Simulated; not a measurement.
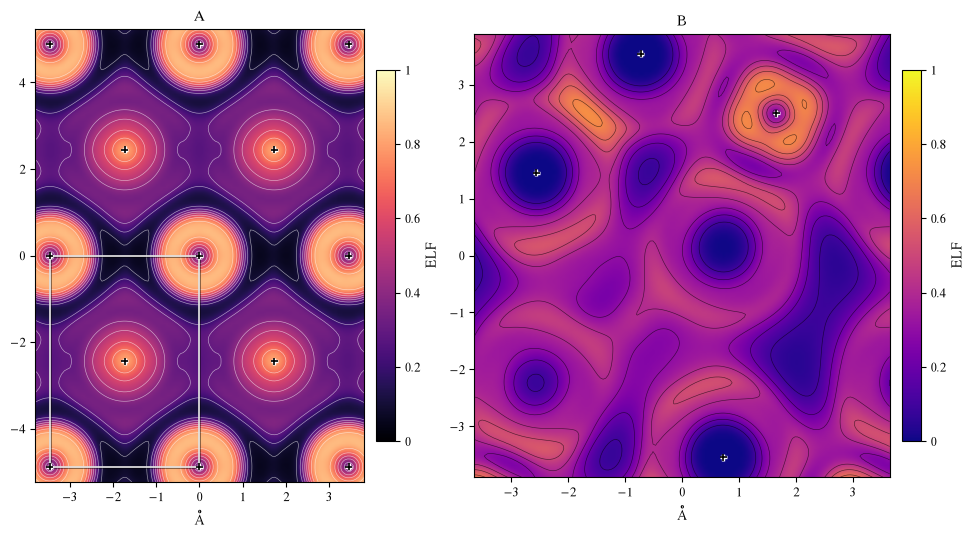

The ELF of 2 systems, each on a plane through atoms (crosses mark nuclei in the plane).

The calculation used DFT LDA, scalar-relativistic, plane waves, PAW.

System 1: YAu, the (110) plane of the conventional cell. Space group Pm-3m; computed pressure about 6 GPa in this cell.

```
Y Au
1.0
     3.45500    0.00000    0.00000
     0.00000    3.45500    0.00000
     0.00000    0.00000    3.45500
Y Au
1 1
Direct
  0.50000 0.50000 0.50000
  0.00000 0.00000 0.00000
```

System 2: Sb₂Os, the (111) plane of the conventional cell. Space group Pnnm; changed on purpose from its base cell (volume × 0.94, shape and atoms relaxed); computed pressure about 10 GPa in this cell; computed without spin polarisation.

> Match each panel to its system.

Panel A is system 1, YAu: the plane holds Y and Au. Y–Au (2.99 Å): the ELF is about 0.25 at the midpoint (no localised pair shows between them). Panel B is system 2, Sb₂Os: the plane holds Sb and Os. Sb–Sb (2.79 Å): the ELF peaks at about 0.75 between the atoms.

Wall time of the runs: LDA cell relaxation (2 atoms), 26 s on one thread of Arm Neoverse V1; LDA fixed-volume relaxation (6 atoms), 3.6 min on one thread of Arm Neoverse V2. The times give a sense of scale, and aren't a controlled comparison. The hosts were shared, so the times are rough. The program was a development build.
